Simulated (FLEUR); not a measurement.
# A series of single points on HoSb

System: HoSb (Fm-3m, 2 atoms in the cell).
Method: Kohn-Sham DFT of a periodic cell, LDA, all-electron, spin-polarised (FLEUR MaX-R8.1 (later development tree)).

The 5 runs differ only in the geometry, by an even scaling of the cell at fixed fractional positions. The structure derives from an entry of the Crystallography Open Database.

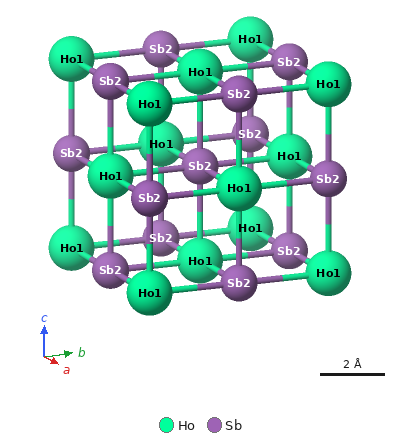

Figure 1. The structure of run 3 (ball-and-stick view of the cell 4 times as large as that of the calculation, set on its symmetry axes, seen slightly off an axis; atoms are numbered from 1 in the order of the input).

### Input of run 3
```
<?xml version="1.0" encoding="UTF-8" standalone="no"?>
<fleurInput fleurInputVersion="0.39">
   <comment>
      HoSb                                                                                                
   </comment>
   <calculationSetup>
      <cutoffs Kmax="4.1" Gmax="12.7" GmaxXC="12.7" numbands="0"/>
      <scfLoop itmax="60" minDistance="0.00001" maxIterBroyd="15" imix="Anderson" alpha="0.05" precondParam="0.0" spinf="2.0" sdNocoIR="T"/>
      <coreElectrons ctail="T" frcor="F" kcrel="0" coretail_lmax="0"/>
      <xcFunctional name="vwn" relativisticCorrections="F"/>
      <magnetism jspins="2"/>
      <soc l_soc="F" theta="0.0" phi="0.0" spav="F"/>
      <expertModes spex="0" secvar="F"/>
      <geometryOptimization l_f="F" forcealpha="1.0" forcemix="BFGS" epsdisp="0.00001" epsforce="0.00001"/>
      <ldaU l_linMix="F" mixParam="0.05" spinf="1.0"/>
   </calculationSetup>
   <cell>
      <bzIntegration valenceElectrons="42.0" mode="hist" fermiSmearingEnergy="0.00183747">
         <kPointListSelection listName="default-1"/>
         <!-- k-points included here -->
         <xi:include xmlns:xi="http://www.w3.org/2001/XInclude" href="kpts.xml"> </xi:include>
      </bzIntegration>
      <!-- symmetry operations included here -->
      <xi:include xmlns:xi="http://www.w3.org/2001/XInclude" href="sym.xml"> </xi:include>
      <bulkLattice scale="1.0000000000">
         <bravaisMatrix>
            <row-1>    0.0000000000000000     5.7920105718989996     5.7920105718989996</row-1>
            <row-2>    5.7920105718989996     0.0000000000000000     5.7920105718989996</row-2>
            <row-3>    5.7920105718989996     5.7920105718989996     0.0000000000000000</row-3>
         </bravaisMatrix>
      </bulkLattice>
   </cell>
   <atomSpecies>
      <species name="Holmium (H4.000" element="Ho" atomicNumber="67">
         <mtSphere radius="2.66" gridPoints="879" logIncrement="0.015"/>
         <atomicCutoffs lmax="11" lnonsphr="8"/>
         <electronConfig flipSpins="F">
            <coreConfig>(1s1/2) (2s1/2) (2p1/2) (2p3/2) (3s1/2) (3p1/2) (3p3/2) (4s1/2) (3d3/2) (3d5/2) (4p1/2) (4p3/2) (4d3/2) (4d5/2)</coreConfig>
            <valenceConfig>(5s1/2) (5p1/2) (5p3/2) (6s1/2) (4f5/2) (4f7/2)</valenceConfig>
            <stateOccupation state="(4f5/2)" spinUp="3.0" spinDown="1.7142857142857"/>
            <stateOccupation state="(4f7/2)" spinUp="4.0" spinDown="2.2857142857143"/>
         </electronConfig>
         <energyParameters s="6" p="5" d="5" f="4"/>
         <lo type="SCLO" l="0" n="5" eDeriv="0"/>
         <lo type="HELO" l="1" n="6" eDeriv="0"/>
         <lo type="HELO" l="1" n="6" eDeriv="1"/>
         <lo type="SCLO" l="2" n="5" eDeriv="2"/>
         <lo type="SCLO" l="3" n="4" eDeriv="2"/>
      </species>
      <species name="Antimony (Sb)" element="Sb" atomicNumber="51">
         <mtSphere radius="2.46" gridPoints="839" logIncrement="0.015"/>
         <atomicCutoffs lmax="10" lnonsphr="8"/>
         <electronConfig flipSpins="F">
            <coreConfig>(1s1/2) (2s1/2) (2p1/2) (2p3/2) (3s1/2) (3p1/2) (3p3/2) (4s1/2) (3d3/2) (3d5/2)</coreConfig>
            <valenceConfig>(4p1/2) (4p3/2) (5s1/2) (4d3/2) (4d5/2) (5p1/2) (5p3/2)</valenceConfig>
            <stateOccupation state="(5p1/2)" spinUp="0.500000" spinDown="0.500000"/>
            <stateOccupation state="(5p3/2)" spinUp="1.000000" spinDown="1.000000"/>
         </electronConfig>
         <energyParameters s="5" p="5" d="5" f="4"/>
         <lo type="SCLO" l="1" n="4" eDeriv="0"/>
         <lo type="SCLO" l="1" n="4" eDeriv="1"/>
         <lo type="SCLO" l="2" n="4" eDeriv="0"/>
         <lo type="SCLO" l="2" n="4" eDeriv="1"/>
         <lo type="SCLO" l="0" n="5" eDeriv="2"/>
         <lo type="SCLO" l="3" n="4" eDeriv="2"/>
      </species>
   </atomSpecies>
   <atomGroups>
      <atomGroup species="Holmium (H4.000">
         <relPos label="                   1">.0000000000 .0000000000 .0000000000</relPos>
         <force calculate="T" relaxXYZ="TTT"/>
      </atomGroup>
      <atomGroup species="Antimony (Sb)">
         <relPos label="                   2">1.000/2.000 1.000/2.000 1.000/2.000</relPos>
         <force calculate="T" relaxXYZ="TTT"/>
      </atomGroup>
   </atomGroups>
   <output dos="F" band="F" slice="F">
      <checks vchk="F" cdinf="F"/>
      <bandDOS minEnergy="-.5*Htr" maxEnergy="0.5*Htr" sigma="0.015" storeEVData="T"/>
      <vacuumDOS vacdos="F" integ="F" star="F" nstars="0" locx1="0.0" locy1="0.0" locx2="0.0" locy2="0.0" nstm="0" tworkf="0.0"/>
      <unfoldingBand unfoldBand="F" supercellX="1" supercellY="1" supercellZ="1"/>
      <plotting iplot="0" polar="F">
         <plot TwoD="T" vec1="  1.0  0.0  0.0" vec2="  0.0  1.0  0.0" vec3="  0.0  0.0  1.0" zero="  0.0  0.0  0.0" file="plot"/>
      </plotting>
      <chargeDensitySlicing numkpt="0" minEigenval="0.0" maxEigenval="0.0" nnne="0" pallst="F"/>
      <specialOutput eonly="F"/>
      <moessbauerParams electricFieldGradient="T" isomerShift="T" coreHyperfine="T" valenceHyperfine="T"/>
      <magneticCircularDichroism mcd="F" energyLo="-10.0" energyUp="0.0"/>
   </output>
  <!-- We include the file relax.xml here to enable relaxations (see documentation) -->
  <xi:include xmlns:xi="http://www.w3.org/2001/XInclude" href="relax.xml"> <xi:fallback/> </xi:include>
</fleurInput>
```

Command:
```bash
inpgen -f crystal.txt -profile fastHighL; fleur_MPI
```

Run 2 has the same physical settings and fractional positions; its lattice vectors (Å) are:
```
   0.000000    3.023576    3.023576
   3.023576    0.000000    3.023576
   3.023576    3.023576    0.000000
```

### Results, with one run withheld

| run | volume per atom (Å³) | free energy per atom, from the lowest run given (meV) |
| --- | --- | --- |
| 1 | 27.066 | 0.00 |
| 2 | 27.642 | ? |
| 3 | 28.793 | 4.34 |
| 4 | 29.945 | 25.68 |
| 5 | 30.521 | 40.76 |

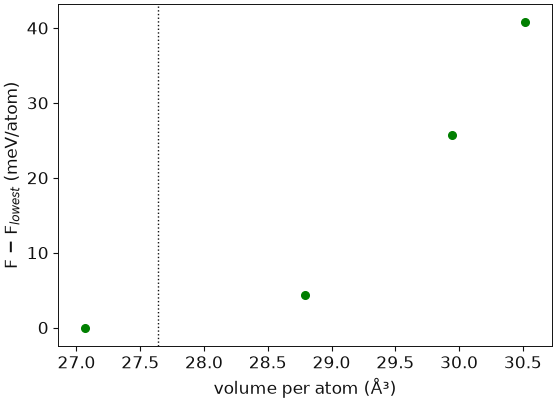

Figure 2. Free energy per atom of the runs given; the dotted line marks run 2.

What should run 2 give?

A quadratic polynomial in V^(−2/3) (the Birch–Murnaghan form), fitted to the 4 runs given, misses them by at most 0.03 meV per atom. With x = V^(−2/3) − 0.10587 Å⁻², it reads F = 7.6652 − 6260.1 x + 9.3765e+05 x² (meV per atom). At run 2 it gives −2.75 meV per atom, and the run itself gives −2.74. The fit has its minimum at 27.709 Å³ per atom, where V d²F/dV² gives 57.5 GPa: the bulk modulus at this level, since symmetry fixes the shape and the positions.

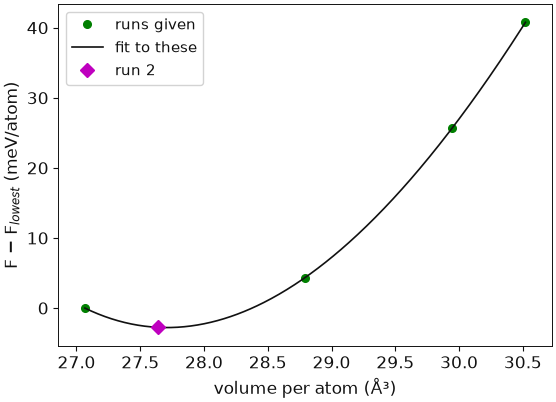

Figure 3. The fit and the withheld run.

### Output (run 2)
```
Welcome to FLEUR        (www.flapw.de)
      MaX-Release 8.1          (www.max-centre.eu)

 ========== k-point set info ==========
 Selected k-point list: default-1
 k-point list type: mesh
 8 x 8 x 8
 Number of k points: 29

 ------------Calculation Setup---------------------------
 Number of MPI-tasks      :            1
 Number of PE/node        :            1
 Number of OMP-threads    :            1
 Most efficient MPI parallelization for:
           1          29
 Additional eigenvalue parallelization possible
 Number of basis functions:          529
 Approximate size of matrices (H+S) per k-point:         0.004 GB
 --------------------------------------------------------

 Iteration:     1   Distance:      80.27132294 me/bohr^3

 Iteration:     2   Distance:      23.63063049 me/bohr^3

 Iteration:     3   Distance:      16.33999423 me/bohr^3

 Iteration:     4   Distance:      19.35292723 me/bohr^3

 Iteration:     5   Distance:      20.41207482 me/bohr^3

 Iteration:     6   Distance:      12.40633664 me/bohr^3

 Iteration:     7   Distance:      14.79557544 me/bohr^3

 Iteration:     8   Distance:       7.12833388 me/bohr^3

 Iteration:     9   Distance:       7.22218463 me/bohr^3

 Iteration:    10   Distance:       6.96190938 me/bohr^3

 Iteration:    11   Distance:       8.32085589 me/bohr^3

 Iteration:    12   Distance:       7.45941655 me/bohr^3

 Iteration:    13   Distance:       1.84867230 me/bohr^3

 Iteration:    14   Distance:       0.46944624 me/bohr^3

 Iteration:    15   Distance:       0.43855557 me/bohr^3

 Iteration:    16   Distance:       0.36612800 me/bohr^3

 Iteration:    17   Distance:       0.34676511 me/bohr^3

 Iteration:    18   Distance:       0.32898081 me/bohr^3

 Iteration:    19   Distance:       0.07977460 me/bohr^3

 Iteration:    20   Distance:       0.15982672 me/bohr^3

 Iteration:    21   Distance:       0.09034528 me/bohr^3

 Iteration:    22   Distance:       0.02368282 me/bohr^3

 Iteration:    23   Distance:       0.03608956 me/bohr^3

 Iteration:    24   Distance:       0.00353580 me/bohr^3

 Iteration:    25   Distance:       0.00170342 me/bohr^3

 Iteration:    26   Distance:       0.00082470 me/bohr^3

 Iteration:    27   Distance:       0.00048555 me/bohr^3

 Iteration:    28   Distance:       0.00018901 me/bohr^3

 Iteration:    29   Distance:       0.00009269 me/bohr^3

 Iteration:    30   Distance:       0.00008322 me/bohr^3

 Iteration:    31   Distance:       0.00008594 me/bohr^3

 Iteration:    32   Distance:       0.00006658 me/bohr^3

 Iteration:    33   Distance:       0.00001449 me/bohr^3

 Iteration:    34   Distance:       0.00000530 me/bohr^3

 ********************************************************************
 Run finished successfully
 Stop message:
   all done
 ********************************************************************
```

Time and hardware: 5 timed runs behind this (LDA equation of state; inputs of 2 atoms) took 3.2 to 4.2 min of wall time each (median 3.9 min), on one thread of Arm Neoverse V1. The hosts were shared with other jobs.
